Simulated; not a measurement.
## Mo₄H: geometry relaxation (part 2 of 2)

Continued. System: Mo₄H (slab, 5 atoms in the cell). Method: DFT PBEsol, scalar-relativistic, plane waves, PAW, no spin polarisation; cutoff 420 eV, 11×11×1 k-mesh, Gaussian smearing of 0.1 eV. The structure derives from an entry of the Crystallography Open Database. The input holds or restrains some coordinates. It belongs to a series of runs on one base structure; here: H put at a top Mo site.

Geometry of the input (Å; fractional positions):
```
2.7101  0.0000  0.0000
-0.9034  2.5551  0.0000
0.0000  0.0000  25.6383
Mo 0.5000  0.5000  0.3315
Mo 0.0000  0.0000  0.4178
Mo 0.5000  0.5000  0.5042
Mo 0.0000  0.0000  0.5867
H  0.0000  0.0000  0.6593
```

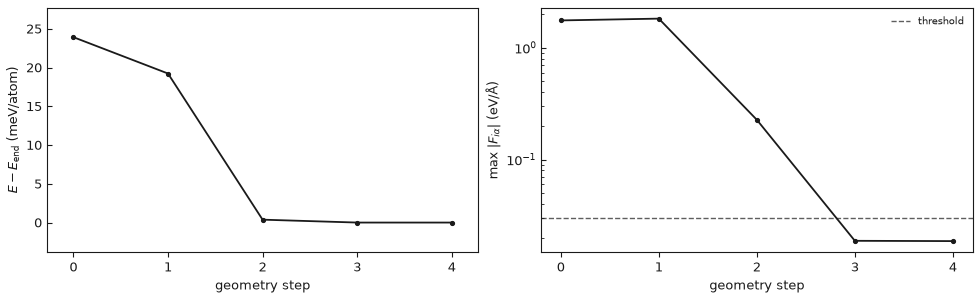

**Figure 1.** Progress of the restrained relaxation, step by step (the first geometry is step 0 here and step 1 in the log).

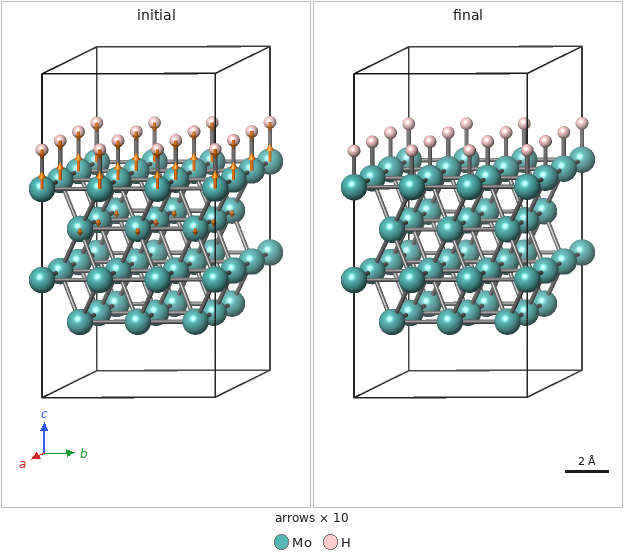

**Figure 2.** Before (left) and after (right) the restrained relaxation, at one scale (ball-and-stick view of the 3 × 3 repeat of the cell, with the vacuum cut short, seen slightly off an axis). The orange arrows give the displacements, magnified 10 times. The atom that moves furthest is Mo4 (0.086 Å). Largest moves by element: Mo 0.086 Å, H 0.046 Å. The lattice vectors keep their values. Distances before and after: Mo4–H5 1.860 → 1.728 Å, Mo3–Mo4 2.632 → 2.730 Å, Mo2–Mo3 2.711 → 2.682 Å. After 4 geometry steps the energy has fallen by 23.9 meV per atom. Largest force component left free by the constraints: 1.8 eV/Å at the start, 0.019 eV/Å at the end. (Atoms are counted from 1 in the order of the input.)

```
WARN: The input density's exchange-correlation potential varies sharply where the density is thin. Do not read a vacuum level from v_tot or v_xc, or from such a field of the output density. On a cell that repeats whose density bears no net charge and no dipole along the vacuum's axis use v_es (v_loc + v_h of the components); under efield.dipole_correction with no amplitude use v_es + v_field, which holds any external_charges[].barrier, or the levels of the report's work_function block, which leave it out; under a non-zero efield.amplitude the vacuum is tilted and has no level; on a cell that repeats and bears such a dipole with no correction it is tilted too, and efield.dipole_correction with no amplitude gives each side of its ramp a level where efield: is served; in a cell that repeats whose density bears a net charge (total_charge, or a fill off its count) it is curved and has none; of a slab under crystal.periodic whose density bears no net charge use v_es, which has a level on each side, short of where the two are joined; of another it falls or rises all the way out and has none; of a slab beside external_charges read slab_vacuum_level instead, which it has where they leave it neutral. The grid or the basis barely resolves most such structure, and the values can differ between equally converged runs; as a rule a tighter scf.convergence.dr2_threshold does not remove it. Where the density itself ripples (under the LDA too) a higher basis.ecutwfc lessens it. The files hold the spikes' plane waves up to the density's cutoff. Files: v_tot and the like, and their columns of v_z.tsv (output.write_potential); v_xc and the like, and their columns of v_comp_z.tsv (output.write_potential_components); where files of the output density stand in their place, no point of their own thin density is over the threshold below, and this is of outcome.potential() and, of a run that writes arrays (npy), the arrays of these names. Measured: with its Gaussian average of σ = 0.25 Å subtracted twice, the exchange-correlation potential is over 0.1 eV at 30 of the grid points where the equally averaged density (valence and model cores) is under 1e-3 e/Å³, and 0.118 eV at the most among them, at an averaged density of 7.8e-8 e/Å³. See output.write_potential in the manual, Limitations
SCF converged after 3 iterations
Free energy (F): -19602.576372 eV
Harris-Foulkes:  -19602.576372 eV  (|F-HF|=1.17e-8)
Internal energy: -19602.560621 eV  (E = F + TS)
E sigma→0 (E₀):  -19602.568497 eV
Entropy (-TS):   -0.015751 eV (-3.150 meV/atom)
Fermi energy:    3.777888 eV
Dipole field:    D = -0.072603 V/Å  (p = -0.071230 e·Å, saw-weighted, corrected)
Work function:   Φ+ = 6.6087 eV   Φ− = 4.7473 eV
Levels:          The Fermi level and band energies are counted from a zero that moves with the ramp; work functions are not
--- Per-component energies (eV) ---
  E_band       = -1175.212141
  E_kinetic    = 1773.512387
  E_local      = -80637.098275  (includes V_loc(G=0)·N_el)
  E_nonlocal   = 581.738359
  E_hartree    = 39306.369490
  E_xc         = -735.143550
  E_vxc        = -921.005472  (∫ρ·V_xc dr)
  E_paw        = -12576.095447  (= ΣΔE_a)
  E_vpaw       = -581.772743  (= ΣTr[D̂ρ^β])
  E_aug_tail   = -0.000908  (compensation charges beyond the density's cutoff)
  E_efield     = 0.002586  (sawtooth field / dipole correction)
  E_vefield    = -3.323728  (∫n·V_field dr)
  E_ewald      = 32683.317540
  E_core_change = 0.837197  (= ΣΔE_core)
  E_smearing   = -0.015751  (= −TS)
  E_closure    = -0.000000  (closes the sum)
  Σ components = -19602.576372   (vs F -19602.576372, Δ=0.00e0)
--- Forces (eV/Å), atoms counted from 1 ---
  atom   1  Mo     0.00000000     0.00000000     0.69304062
  atom   2  Mo    -0.00000000     0.00000000    -0.71132910
  atom   3  Mo     0.00000000     0.00000000     0.01869968
  atom   4  Mo    -0.00000000     0.00000000    -0.00966609
  atom   5  H      0.00000000     0.00000000     0.00923332
  max |Σ_I F_I| component: 2.16e-5 eV/Å
--- Band table (eV; the first three rows and the last of 36) ---
  k-point 0: bands = ["-57.4086", "-57.1842", "-57.1310", "-56.8231", "-31.9876", "-31.4620", "-31.0786", "-31.0164", "-30.7740", "-30.7563", "-30.6597", "-30.6241", "-30.5792", "-30.5249", "-30.3780", "-30.2717", "-3.0578", "-1.8950", "-1.3657", "-0.9575", "0.1431", "0.4716", "1.1972", "1.8512", "2.2987", "2.3108", "2.5267", "2.8844", "3.4444", "4.4738", "4.7552", "5.0535", "5.2196", "5.4855", "5.4975"]
  k-point 1: bands = ["-57.3940", "-57.1726", "-57.1223", "-56.8129", "-31.9602", "-31.4768", "-31.0962", "-31.0588", "-30.8085", "-30.7790", "-30.7375", "-30.6242", "-30.6073", "-30.5641", "-30.4284", "-30.3068", "-2.7930", "-1.6538", "-1.1115", "-0.6913", "0.2345", "0.5441", "1.2469", "1.8912", "2.0874", "2.2448", "2.5158", "3.0227", "3.1444", "4.1211", "4.6457", "4.8852", "4.9860", "5.4088", "5.4955"]
  k-point 2: bands = ["-57.3541", "-57.1415", "-57.0990", "-56.7854", "-31.8884", "-31.5547", "-31.2052", "-31.1461", "-30.9853", "-30.8475", "-30.8370", "-30.7287", "-30.6258", "-30.6046", "-30.5720", "-30.3328", "-2.1034", "-1.1218", "-0.5051", "-0.1507", "0.4012", "0.7451", "1.3898", "1.7193", "1.8129", "2.0617", "2.4266", "2.9014", "3.1169", "3.6474", "4.7742", "4.8830", "4.9377", "5.2410", "5.5048"]
  k-point 35: bands = ["-57.1446", "-56.9446", "-56.9078", "-56.5907", "-32.0974", "-31.8178", "-31.6891", "-31.6116", "-31.5759", "-31.4600", "-31.2854", "-31.1765", "-31.1439", "-30.8754", "-30.8702", "-30.5508", "-1.4708", "-1.3267", "-1.2598", "-0.4833", "-0.2372", "0.0643", "0.8571", "1.8659", "2.4731", "2.5630", "4.3394", "4.6395", "4.6403", "4.9514", "6.3143", "6.3813", "6.9251", "7.6688", "8.1225"]
--- Relaxed structure (5 steps of the walk, 5 accepted, 0 SCFs on fresh bases) ---
  F+E_penalty+E_count = -19602.57637227 eV   max|allowed force component| = 1.870e-2 eV/Å
  atoms:
    - { symbol: Mo, position: [0.4999999999999999, 0.49999999999999994, 0.3315357299] }
    - { symbol: Mo, position: [0.0, 0.0, 0.417842441] }
    - { symbol: Mo, position: [0.4999999999999999, 0.49999999999999994, 0.5028252473706661] }
    - { symbol: Mo, position: [5.289874443293776e-18, -1.2309756470618022e-29, 0.5900676752513077] }
    - { symbol: H, position: [-2.8392023070952855e-18, 6.606350881646334e-30, 0.6574557286367831] }
```

Trajectory as extended XYZ (Å, eV, eV/Å), 5 frames, from step=1 to step=5
```
5
Lattice="2.7101 0.0000 0.0000 -0.9034 2.5551 0.0000 0.0000 0.0000 25.6383" Properties=species:S:1:pos:R:3:forces:R:3 step=1 energy=-19602.45679
Mo    0.9034    1.2775    8.5000    0.0000   0.0000   0.6436
Mo    0.0000    0.0000   10.7128    0.0000   0.0000  -0.4808
Mo    0.9034    1.2775   12.9261    0.0000   0.0000  -0.8604
Mo    0.0000    0.0000   15.0422    0.0000   0.0000   1.7534
H     0.0000    0.0000   16.9022    0.0000   0.0000  -1.0543
5
Lattice="2.7101 0.0000 0.0000 -0.9034 2.5551 0.0000 0.0000 0.0000 25.6383" Properties=species:S:1:pos:R:3:forces:R:3 step=2 energy=-19602.48025
Mo    0.9034    1.2775    8.5000    0.0000   0.0000   0.6966
Mo    0.0000    0.0000   10.7128    0.0000   0.0000  -0.8127
Mo    0.9034    1.2775   12.8765    0.0000   0.0000   0.2315
Mo    0.0000    0.0000   15.1481    0.0000   0.0000  -1.8195
H     0.0000    0.0000   16.7579    0.0000   0.0000   1.7042
5
Lattice="2.7101 0.0000 0.0000 -0.9034 2.5551 0.0000 0.0000 0.0000 25.6383" Properties=species:S:1:pos:R:3:forces:R:3 step=3 energy=-19602.57451
Mo    0.9034    1.2775    8.5000    0.0000   0.0000   0.6988
Mo    0.0000    0.0000   10.7128    0.0000   0.0000  -0.6910
Mo    0.9034    1.2775   12.8945    0.0000   0.0000   0.0104
Mo    0.0000    0.0000   15.1361    0.0000   0.0000  -0.2269
H     0.0000    0.0000   16.8467    0.0000   0.0000   0.2084
5
Lattice="2.7101 0.0000 0.0000 -0.9034 2.5551 0.0000 0.0000 0.0000 25.6383" Properties=species:S:1:pos:R:3:forces:R:3 step=4 energy=-19602.57637
Mo    0.9034    1.2775    8.5000    0.0000   0.0000   0.6930
Mo    0.0000    0.0000   10.7128    0.0000   0.0000  -0.7114
Mo    0.9034    1.2775   12.8916    0.0000   0.0000   0.0188
Mo    0.0000    0.0000   15.1283    0.0000   0.0000  -0.0099
H     0.0000    0.0000   16.8560    0.0000   0.0000   0.0094
5
Lattice="2.7101 0.0000 0.0000 -0.9034 2.5551 0.0000 0.0000 0.0000 25.6383" Properties=species:S:1:pos:R:3:forces:R:3 step=5 energy=-19602.57637
Mo    0.9034    1.2775    8.5000    0.0000   0.0000   0.6930
Mo    0.0000    0.0000   10.7128    0.0000   0.0000  -0.7113
Mo    0.9034    1.2775   12.8916    0.0000   0.0000   0.0187
Mo    0.0000    0.0000   15.1283    0.0000   0.0000  -0.0097
H     0.0000    0.0000   16.8560    0.0000   0.0000   0.0092
```

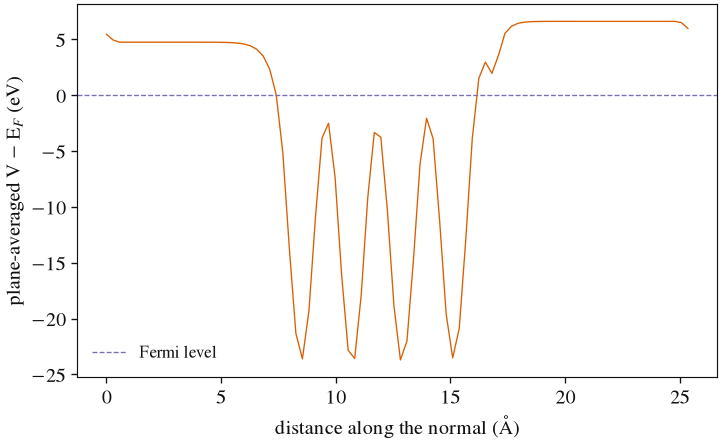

**Figure 3.** Plane average of the electrostatic potential energy of an electron across the cell, from the Fermi level. The vacuum level lies 6.61 eV above the Fermi level on the upper side and 4.75 eV on the lower.

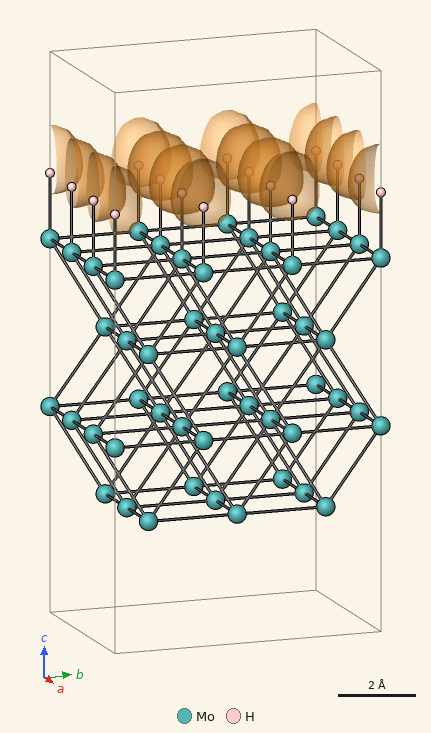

**Figure 4.** Isosurface of the ELF at 0.75 (orange), seen slightly off an axis. Only the valence region is drawn (cores and ρ < 0.01 e/Å³ removed). Sticks mark near contacts. Profiles from the grid: Mo–H (1.73 Å): the ELF climbs to about 1 towards the hydrogen, as it does in any bond to H. Mo–Mo (2.68 Å): the ELF is about 0.30 at the midpoint (no localised pair between them). The plotted fields are those of the smooth pseudo-waves, so they aren't physical inside the PAW spheres.

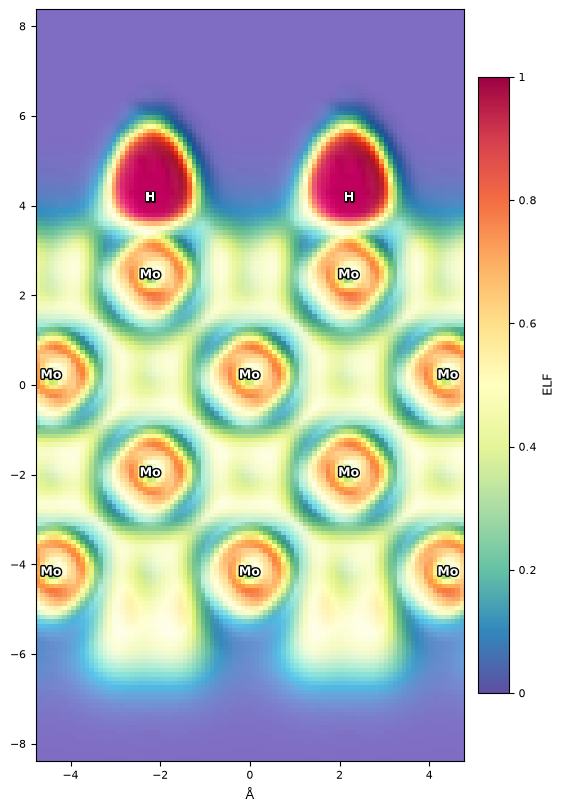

**Figure 5.** Electron localisation function on the (110) plane of the calculation cell, a cut from vacuum to vacuum. The section cuts through Mo and H sites. Mo–H (1.73 Å): the ELF climbs to about 1 towards the hydrogen. The strong features right at Mo lie inside the PAW spheres (semicore, d or f shells) and say nothing about bonding.

The PBEsol relaxation behind this (5 atoms in its input) took 20 s of wall time on 2 threads of AMD EPYC 9R45 (Zen 5), with a peak memory of 0.57 GiB. Launch command: `dft run input.yaml --threads 2 --pin off --max-ram 5120MiB --backend cpu --events-out ev --progress --plain --runs-dir out`. The host was shared, so the time is rough. The program was a development build.
